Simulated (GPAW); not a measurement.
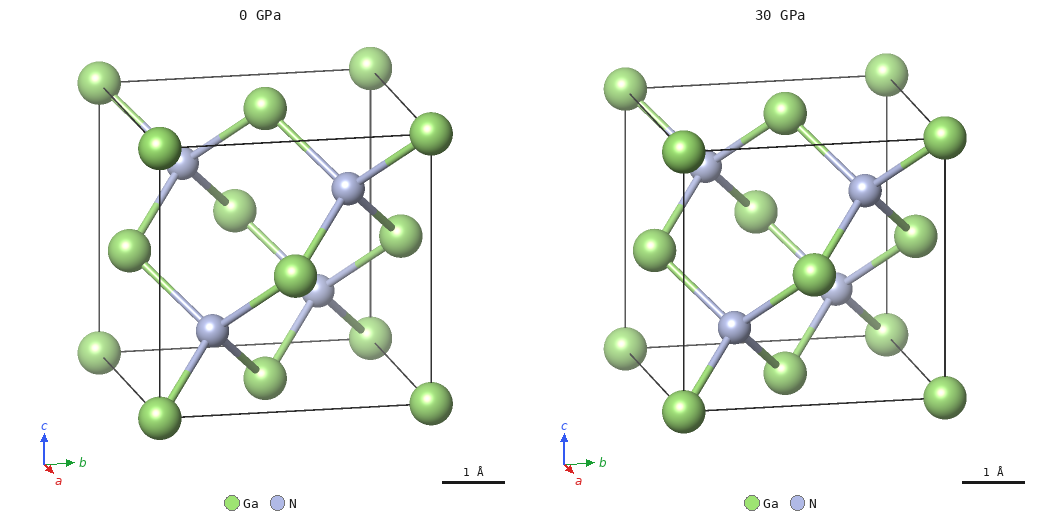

GaN, zinc blende type, space group F-43m (No. 216), relaxed (cell and atoms) under a series of hydrostatic pressures; the conventional cell is drawn at the lowest and the highest, to one scale (sticks follow a distance rule). The start was a structure listed in the Materials Project.

Alike in all runs: GPAW 26.7.0; functional PBEsol; potentials PAW data sets generated in the run's folder for this functional; cutoff 800 eV; k mesh 10 × 10 × 10 on the run's cell of 2 atoms; occupations fermi-dirac, width 0.05 eV; no spin polarisation; no spin-orbit coupling.

| pressure (GPa) | volume (Å³/atom) | a (Å) | gap (eV) |
| --- | --- | --- | --- |
| 0.2 | 11.795 | 4.553 | 1.59 |
| 2.1 | 11.685 | 4.538 | 1.65 |
| 5.0 | ? | ? | ? |
| 10.0 | 11.285 | 4.486 | 1.89 |
| 20.0 | 10.873 | 4.431 | 2.13 |
| 29.9 | 10.530 | 4.384 | 2.35 |

Question: Fit a third-order Birch-Murnaghan equation to the rows given and use it to fill in the volume that is left out.

Answer: The fit gives V0 = 11.80 Å³/atom, B0 = 201 GPa and B0′ = 4.6, which puts the volume at 5.0 GPa at 11.53 Å³/atom. The run gave volume 11.529 Å³/atom; a 4.518 Å; gap 1.74 eV.

Question: How does the gap move over the whole range?

Answer: It widens from 1.59 to 2.35 eV.

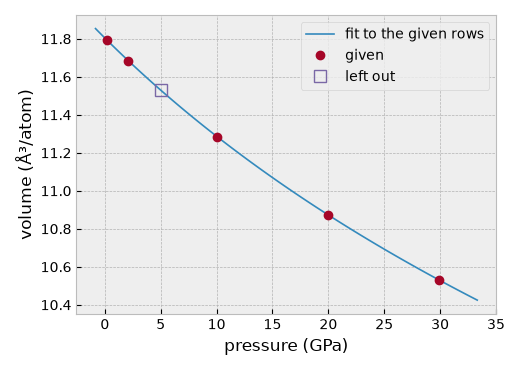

Volume against pressure, with the fit. The structure was kept in its own symmetry, so a change to another phase within this range wouldn't be seen. Gaps are the least found among the computed k-points, which can miss the band edges.

Caveat: the data sets keep Ga 3d, Li 1s and Be 1s frozen, and some such compounds lay over 1.5 % in volume off other programs; the grids may change between steps.

Time and hardware: 6 timed runs behind this (PBEsol cell relaxation; inputs of 2 atoms) needed 79 s to 2.1 min of wall time each (median 90 s), on one thread of Intel Xeon at 2.5 GHz (Skylake/Cascade Lake). The hosts were shared with other jobs.
